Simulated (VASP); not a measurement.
# Run report: Al₂Ru, density-of-states run (part 1 of 2)

The run: density-of-states run of Al₂Ru (6 atoms in the cell). Method and program: Kohn-Sham DFT of a periodic cell, r2SCAN with rVV10, VASP PAW PBE potentials, recommended, no spin polarisation (VASP 6.6.1).

The structure derives from a Materials Project entry.

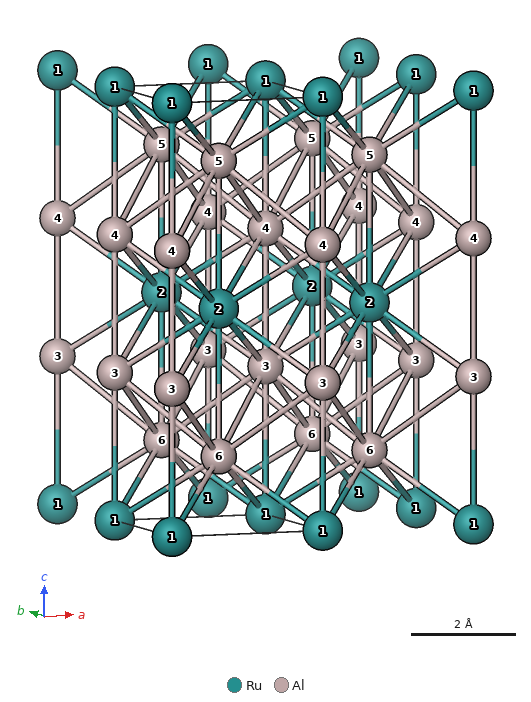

The structure (ball-and-stick view of the cell of the calculation, repeated 2 × 2 × 1, seen slightly off an axis; atoms are numbered from 1 in the order of the input).

**INCAR**
```
SYSTEM = Al2Ru
PREC     = Accurate       ! precision mode
ENCUT    = 520            ! plane-wave cutoff, eV
EDIFF    = 1E-6           ! SCF threshold, eV
ISMEAR   = -5             ! smearing method
SIGMA    = 0.2            ! smearing width, eV
LREAL    = .FALSE.        ! projectors in reciprocal space
LASPH    = .TRUE.         ! aspherical terms in the spheres
NELM     = 60             ! most SCF steps
ALGO     = Normal         ! electronic algorithm
ISIF     = 2              ! what is computed and relaxed
LWAVE    = .FALSE.        ! write WAVECAR
LCHARG   = .FALSE.        ! write CHGCAR
LMAXMIX  = 4              ! l up to which the mixer works
METAGGA  = R2SCAN         ! meta-GGA
LMIXTAU  = .TRUE.       
LUSE_VDW = .TRUE.       
IVDW_NL  = 2            
BPARAM   = 11.95        
CPARAM   = 0.0093       
LORBIT   = 11             ! projections on sites
NBANDS   = 29             ! bands
NEDOS    = 1001           ! points of the DOS
```

**KPOINTS**
```
regular mesh
0
G
  9 9 3
  0 0 0
```

**POSCAR**
```
Ru Al
 1.0000000000000000
     3.1208432400000001    0.0000000000000000    0.0000000000000000
     0.0000000000000000    3.1208432400000001    0.0000000000000000
     0.0000000000000000    0.0000000000000000    8.4436111799999995
 Ru  Al 
   2   4
Cartesian
  0.0000000000000000  0.0000000000000000  0.0000000000000000
  1.5604216200000001  1.5604216200000001  4.2218055899999998
  0.0000000000000000  0.0000000000000000  2.8775641986355160
  0.0000000000000000  0.0000000000000000  5.5660469813644839
  1.5604216200000001  1.5604216200000001  7.0993697886355154
  1.5604216200000001  1.5604216200000001  1.3442413913644837
```

Machine: 1 thread of Intel Xeon @ 2.90GHz (Ice Lake), 128 GiB of memory available, shared host.

Launch command:
```bash
ase convert -i cif -o vasp Al2Ru.cif POSCAR
cat potpaw_PBE.64/Ru_pv/POTCAR potpaw_PBE.64/Al/POTCAR > POTCAR
mpirun -np 1 vasp_std > vasp.out
```

**OSZICAR**
```
N       E                     dE             d eps       ncg     rms          rms(c)
DAV:   1     0.249247010837E+03    0.24925E+03   -0.21763E+04  1900   0.134E+03
DAV:   2    -0.814505641218E+02   -0.33070E+03   -0.31945E+03  1865   0.359E+02
DAV:   3    -0.925341237883E+02   -0.11084E+02   -0.10926E+02  2145   0.628E+01
DAV:   4    -0.926839045776E+02   -0.14978E+00   -0.14966E+00  2130   0.705E+00
DAV:   5    -0.926876762747E+02   -0.37717E-02   -0.37715E-02  2244   0.107E+00    0.233E+01
DAV:   6    -0.850452226188E+02    0.76425E+01   -0.17045E+01  1914   0.349E+01    0.681E+00
DAV:   7    -0.824795343255E+02    0.25657E+01   -0.36412E+00  1917   0.138E+01    0.420E+00
DAV:   8    -0.815282353105E+02    0.95130E+00   -0.55966E-01  1886   0.510E+00    0.202E+00
DAV:   9    -0.814229413441E+02    0.10529E+00   -0.16555E-01  1858   0.276E+00    0.990E-01
DAV:  10    -0.815289357446E+02   -0.10599E+00   -0.64210E-02  1868   0.201E+00    0.387E-01
DAV:  11    -0.815372556225E+02   -0.83199E-02   -0.11688E-02  1919   0.644E-01    0.182E-01
DAV:  12    -0.815371455655E+02    0.11006E-03   -0.17506E-03  1979   0.319E-01    0.750E-02
DAV:  13    -0.815373822721E+02   -0.23671E-03   -0.11285E-03  1931   0.260E-01    0.398E-02
DAV:  14    -0.815373887476E+02   -0.64755E-05   -0.24517E-04  1909   0.126E-01    0.146E-02
DAV:  15    -0.815374397974E+02   -0.51050E-04   -0.39100E-05  2108   0.594E-02    0.117E-02
DAV:  16    -0.815374285216E+02    0.11276E-04   -0.92941E-06  1972   0.274E-02    0.589E-03
DAV:  17    -0.815374294669E+02   -0.94527E-06   -0.71289E-07  1146   0.561E-03
   1 F= -.81537429E+02 E0= -.81537429E+02  d E =0.000000E+00
```

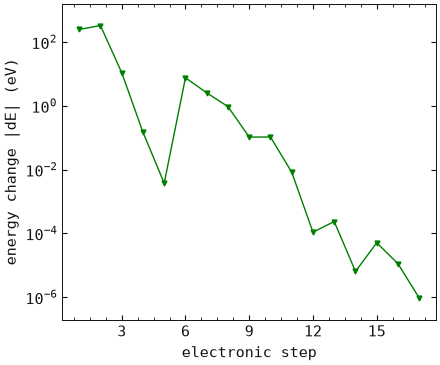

Convergence of the self-consistent field: energy change |dE| against the electronic step. It takes 17 electronic steps. The density is held fixed in the first few steps, and dE rises again when its update begins.

**Parts of OUTCAR**
```
SYSTEM = Al2Ru
   PREC = Accurate
   ENCUT = 520
   EDIFF = 1E-6
   ISMEAR = -5
   LREAL = .FALSE.
   LASPH = .TRUE.
   NELM = 60
   ISIF = 2
   METAGGA = R2SCAN
   IVDW_NL = 2
   BPARAM = 11.95
   LORBIT = 11

 ion  position               nearest neighbor table
   1  0.000  0.000  0.000-   5 2.58   6 2.58   5 2.58   6 2.58   5 2.58   6 2.58   5 2.58   6 2.58
                             3 2.88   4 2.88
   2  0.500  0.500  0.500-   3 2.58   4 2.58   3 2.58   4 2.58   3 2.58   4 2.58   3 2.58   4 2.58
                             5 2.88   6 2.88
   3  0.000  0.000  0.341-   2 2.58   2 2.58   2 2.58   2 2.58   6 2.69   6 2.69   6 2.69   6 2.69
                             4 2.69   1 2.88
   4  0.000  0.000  0.659-   2 2.58   2 2.58   2 2.58   2 2.58   5 2.69   5 2.69   5 2.69   5 2.69
                             3 2.69   1 2.88
   5  0.500  0.500  0.841-   1 2.58   1 2.58   1 2.58   1 2.58   4 2.69   4 2.69   4 2.69   4 2.69
                             6 2.69   2 2.88
   6  0.500  0.500  0.159-   1 2.58   1 2.58   1 2.58   1 2.58   3 2.69   3 2.69   3 2.69   3 2.69
                             5 2.69   2 2.88

  LATTYP: Found a simple tetragonal cell.
 ALAT       =     3.1208432400
 C/A-ratio  =     2.7055544065

  Lattice vectors:

 A1 = (   3.1208432400,   0.0000000000,   0.0000000000)
 A2 = (   0.0000000000,   3.1208432400,   0.0000000000)
 A3 = (   0.0000000000,   0.0000000000,   8.4436111800)

Analysis of symmetry for initial positions (statically):
=====================================================================
 Subroutine PRICEL returns following result:

  LATTYP: Found a body centered tetragonal cell.
 ALAT       =     3.1208432400
 C/A-ratio  =     2.7055544065

  Lattice vectors:

 A1 = (  -1.5604216200,   1.5604216200,   4.2218055900)
 A2 = (   1.5604216200,  -1.5604216200,   4.2218055900)
 A3 = (   1.5604216200,   1.5604216200,  -4.2218055900)

   2 primitive cells build up your supercell.

 Routine SETGRP: Setting up the symmetry group for a
 simple tetragonal supercell.

 Subroutine GETGRP returns: Found 16 space group operations
 (whereof 16 operations were pure point group operations)
 out of a pool of 16 trial point group operations.

The static configuration has the point symmetry D_4h.

Analysis of symmetry for dynamics (positions and initial velocities):
=====================================================================
 Subroutine PRICEL returns following result:

  LATTYP: Found a body centered tetragonal cell.
 ALAT       =     3.1208432400
 C/A-ratio  =     2.7055544065

  Lattice vectors:

 A1 = (  -1.5604216200,   1.5604216200,   4.2218055900)
 A2 = (   1.5604216200,  -1.5604216200,   4.2218055900)
 A3 = (   1.5604216200,   1.5604216200,  -4.2218055900)

   2 primitive cells build up your supercell.

 Routine SETGRP: Setting up the symmetry group for a
 simple tetragonal supercell.

 Subroutine GETGRP returns: Found 16 space group operations
 (whereof 16 operations were pure point group operations)
 out of a pool of 16 trial point group operations.

The dynamic configuration has the point symmetry D_4h.

 Subroutine INISYM returns: Found 16 space group operations
 (whereof 16 operations are pure point group operations),
 and found     2 'primitive' translations

----------------------------------------------------------------------------------------

                                     Primitive cell

  volume of cell :      41.1190

  direct lattice vectors                    reciprocal lattice vectors
    -1.560421620  1.560421620  4.221805590     0.000000000  0.320426219  0.118432739
     1.560421620 -1.560421620  4.221805590     0.320426219  0.000000000  0.118432739
     1.560421620  1.560421620 -4.221805590     0.320426219  0.320426219  0.000000000

  length of vectors
     4.763766756  4.763766756  4.763766756     0.341612757  0.341612757  0.453151105

  position of ions in fractional coordinates (direct lattice)
     0.000000000  0.000000000  0.000000000
     0.340797810  0.340797810  0.000000000
     0.659202190  0.659202190  0.000000000

  ion indices of the primitive-cell ions
   primitive index   ion index
                 1           1
                 2           3
                 3           4

----------------------------------------------------------------------------------------

 KPOINTS: regular mesh

Automatic generation of k-mesh.
 Grid dimensions read from file:
 generate k-points for:    9    9    3

 Generating k-lattice:

  Cartesian coordinates                     Fractional coordinates (reciprocal lattice)
     0.035602913  0.000000000  0.000000000     0.111111111  0.000000000  0.000000000
     0.000000000  0.035602913  0.000000000     0.000000000  0.111111111  0.000000000
     0.000000000  0.000000000  0.039477580     0.000000000  0.000000000  0.333333333

  Length of vectors
     0.035602913  0.035602913  0.039477580

  Shift w.r.t. Gamma in fractional coordinates (k-lattice)
     0.000000000  0.000000000  0.000000000

 TETIRR: Found    352 inequivalent tetrahedra from     1458

 Subroutine IBZKPT returns following result:
 ===========================================

 Found     30 irreducible k-points:

 Following reciprocal coordinates:
            Coordinates               Weight
  0.000000  0.000000  0.000000      1.000000
  0.111111  0.000000  0.000000      4.000000
  0.222222  0.000000  0.000000      4.000000
  0.333333  0.000000  0.000000      4.000000
  0.444444  0.000000  0.000000      4.000000
  0.111111  0.111111  0.000000      4.000000
  0.222222  0.111111  0.000000      8.000000
  0.333333  0.111111  0.000000      8.000000
  0.444444  0.111111  0.000000      8.000000
  0.222222  0.222222  0.000000      4.000000
  0.333333  0.222222  0.000000      8.000000
  0.444444  0.222222  0.000000      8.000000
  0.333333  0.333333  0.000000      4.000000
  0.444444  0.333333  0.000000      8.000000
  0.444444  0.444444  0.000000      4.000000
  0.000000  0.000000  0.333333      2.000000
  0.111111  0.000000  0.333333      8.000000
  0.222222  0.000000  0.333333      8.000000
  0.333333  0.000000  0.333333      8.000000
  0.444444  0.000000  0.333333      8.000000
  0.111111  0.111111  0.333333      8.000000
  0.222222  0.111111  0.333333     16.000000
  0.333333  0.111111  0.333333     16.000000
  0.444444  0.111111  0.333333     16.000000
 [... further k-points ...]
   k-points           NKPTS =     30   k-points in BZ     NKDIM =     30   number of bands    NBANDS=     29
   number of dos      NEDOS =   1001   number of ions     NIONS =      6
   total plane-waves  NPLWV =  36864
   dimension x,y,z NGX =    24 NGY =   24 NGZ =   64
   dimension x,y,z NGXF=    48 NGYF=   48 NGZF=  128
   ions per type =               2   4
   NGX,Y,Z   is equivalent  to a cutoff of  12.78, 12.78, 12.60 a.u.
   NGXF,Y,Z  is equivalent  to a cutoff of  25.57, 25.57, 25.20 a.u.
 SYSTEM =  Al2Ru
   PREC   = accura    normal or accurate (medium, high low for compatibility)
   ISTART =      0    job   : 0-new  1-cont  2-samecut
   ICHARG =      2    charge: 1-file 2-atom 10-const
   ISPIN  =      1    spin polarized calculation?
   LNONCOLLINEAR =      F non collinear calculations
   LSORBIT =      F    spin-orbit coupling
   LASPH  =      T    aspherical Exc in radial PAW
   ENCUT  =  520.0 eV  38.22 Ry    6.18 a.u.   5.80  5.80 15.70*2*pi/ulx,y,z
   NELM   =     60;   NELMIN=  2; NELMDL= -5     # of ELM steps
   EDIFF  = 0.1E-05   stopping-criterion for ELM
   LREAL  =      F    real-space projection
   EDIFFG = 0.1E-04   stopping-criterion for IOM
   NSW    =      0    number of steps for IOM
   IBRION =     -1    ionic relax: 0-MD 1-quasi-New 2-CG
   NFREE  =      0    steps in history (QN), initial steepest desc. (CG)
   ISIF   =      2    stress and relaxation
   ISYM   =      2    0-nonsym 1-usesym 2-fastsym
   POTIM  = 0.5000    time-step for ionic-motion
   TEBEG  =    0.0;   TEEND  =   0.0 temperature during run
   PSTRESS=    0.0 pullay stress
   NELECT =      40.0000    total number of electrons
   NUPDOWN=      -1.0000    fix difference up-down
   EMIN   =  10.00;   EMAX   =-10.00  energy-range for DOS
   EFERMI =   0.00;   METHOD = LEGACY
   ISMEAR =    -5;   SIGMA  =   0.20  broadening in eV -4-tet -1-fermi 0-gaus
   EFERMI_NEDOS =   21; number of points for ismear=-14 and -15
   IALGO  =     38    algorithm
   IMIX   =      4    mixing-type and parameters
     AMIX     =   0.40;   BMIX     =  1.00
     AMIX_MAG =   1.60;   BMIX_MAG =  1.00
  volume/ion in A,a.u.               =      13.71        92.49
  Fermi-wavevector in a.u.,A,eV,Ry     =   1.287471  2.432967 22.552766  1.657582
  Thomas-Fermi vector in A             =   2.419483
   LORBIT       =     11    0 simple, 1 ext, 2 COOP (PROOUT), +10 PAW based schemes
   METAGGA = R2SCAN    functional components
   LHFCALC =     F    Hartree Fock is set to
   AEXX    =    0.0000 exact exchange contribution
   IVDW_NL    =     2    kernel type
   BPARAM     =11.9500
```
